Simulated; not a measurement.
# Calculations on ScGe

### A change

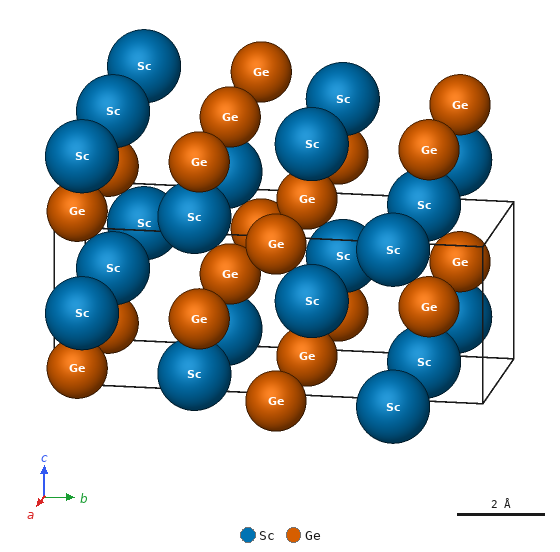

Reference structure: a symmetric starting cell of ScGe. Style: spheres-only. Shown: the conventional cell (2 times the calculation's cell), repeated 2 × 1 × 2 with one cell outlined, slightly off an axis. Lengths and directions refer to the drawn axes.

Method: DFT PBE, scalar-relativistic, plane waves, PAW. Settings: plane-wave cutoff 420 eV; k-point mesh 12 × 12 × 12; occupations gaussian; smearing width 0.1 eV; no spin polarisation.

Change: The cell is strained by +2.9 % along b, +2.1 % along a, −6.5 % along c (volume −1.7 %) and atoms are displaced by up to 0.31 Å (root mean square over those that move 0.26 Å) relative to the cell. No relaxation follows. The starting cell wasn't computed here and needn't be at equilibrium, so pressure and forces aren't due to the change alone.

> What is the effect?

The pressure is 10.3 GPa (not all of it need come from the change, since the unchanged cell can be under pressure at this level too). The principal stresses (compression positive) are 26.5 GPa along c, 7.5 GPa along b, −3.2 GPa along a. The largest forces, 5.7 eV/Å, act on 2 Ge atoms of the calculation's cell. The forces mostly point back along the displacements (cosine −0.87). Among the bonded contacts that change: Ge–Ge 2.614 → 2.159 Å, Ge–Sc 2.763 → 2.961 Å, Ge–Sc 2.795 → 2.880 Å, Ge–Sc 3.042 → 3.033 Å. The space group stays Cmcm (No. 63).

The changed structure in the same view:

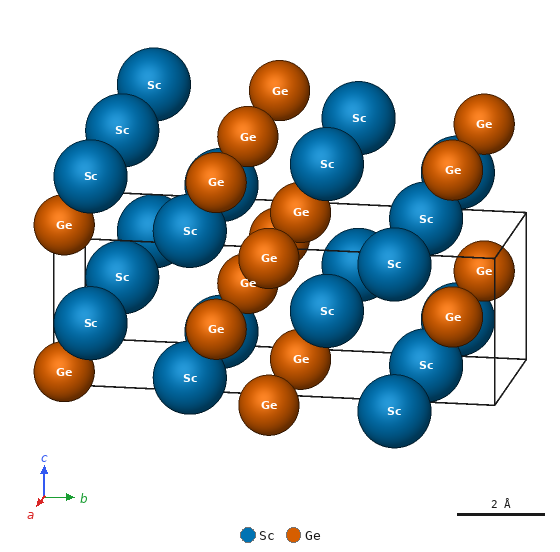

### Distortion

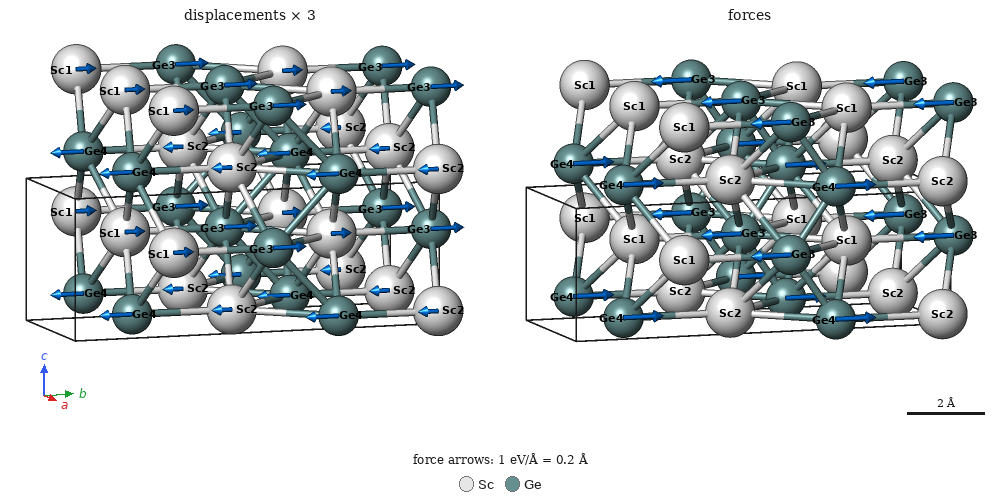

Left: a symmetric starting cell of ScGe, with blue arrows for the displacements applied to it (without the part that the change of the cell carries along). Right: the displaced structure with the computed forces. Besides, the cell is strained by +2.9 % along b, +2.1 % along a, −6.5 % along c (volume −1.7 %). The picture is a ball-and-stick view of the conventional cell (2 times the calculation's cell), repeated 2 × 1 × 2 with one cell outlined, seen slightly off an axis. Lengths and directions refer to the drawn axes.

All numbers below come from DFT PBE, scalar-relativistic, plane waves, PAW. Settings: plane-wave cutoff 420 eV; k-point mesh 12 × 12 × 12; occupations gaussian; smearing width 0.1 eV; no spin polarisation.

Q: Describe the distortion and the response.

A: Atoms are displaced by up to 0.31 Å (root mean square over those that move 0.26 Å) relative to the cell: Ge3 0.31 Å along +b, Sc2 0.19 Å along −b. No relaxation follows. The starting cell wasn't computed here and needn't be at equilibrium, so pressure and forces aren't due to the change alone. The pressure is 10.3 GPa (not all of it need come from the change, since the unchanged cell can be under pressure at this level too). The principal stresses (compression positive) are 26.5 GPa along c, 7.5 GPa along b, −3.2 GPa along a. The largest forces, 5.7 eV/Å, act on Ge3 and Ge4; on Ge3 it points along −b. The forces mostly point back along the displacements (cosine −0.87). Among the bonded contacts that change: Ge–Ge 2.614 → 2.159 Å, Ge–Sc 2.763 → 2.961 Å, Ge–Sc 2.795 → 2.880 Å, Ge–Sc 3.042 → 3.033 Å. The space group stays Cmcm (No. 63).

### Distortion

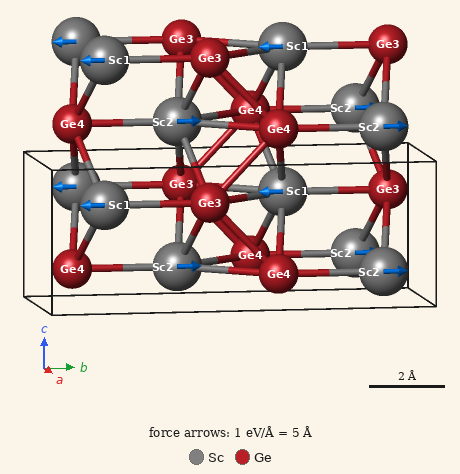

A changed version of a symmetric starting cell of ScGe, with the computed forces as blue arrows. Besides, all lengths are scaled by +3.7 % (volume +11.6 %). A ball-and-stick model of the conventional cell (2 times the calculation's cell), repeated 1 × 1 × 2 with one cell outlined, seen slightly off an axis. Lengths and directions refer to the drawn axes.

The calculation used an electronic-structure code, DFT PBEsol, scalar-relativistic, plane waves, PAW. Set-up: plane-wave cutoff 420 eV; k-point mesh 12 × 12 × 12; occupations gaussian; smearing width 0.1 eV; no spin polarisation.

Where do the forces point?

The atoms keep their fractional coordinates. No relaxation follows. The starting cell wasn't computed here and needn't be at equilibrium, so pressure and forces aren't due to the change alone. The pressure is −10.2 GPa (not all of it need come from the change, since the unchanged cell can be under pressure at this level too). The principal stresses (compression positive) are −10.0 GPa along b, −10.1 GPa along a, −10.4 GPa along c. The largest forces, 0.13 eV/Å, act on Sc1 and Sc2; on Sc1 it points along −b. Near-neighbour distances before and after: Ge–Sc 3.042 → 3.156 Å, Ge–Sc 2.795 → 2.899 Å, Ge–Sc 2.763 → 2.866 Å, Ge–Ge 2.614 → 2.712 Å. The space group stays Cmcm (No. 63).

Wall time of the runs with 4 atoms in the input: PBE single point, 72 s; PBEsol single point, 79 s. They ran on one thread (processor not recorded). Launch command: `dft run input.yaml --threads 1 --pin off --max-ram 1331MiB --backend cpu --events-out ev --progress --plain --runs-dir out`. This isn't a like-for-like benchmark. The program was a development build.
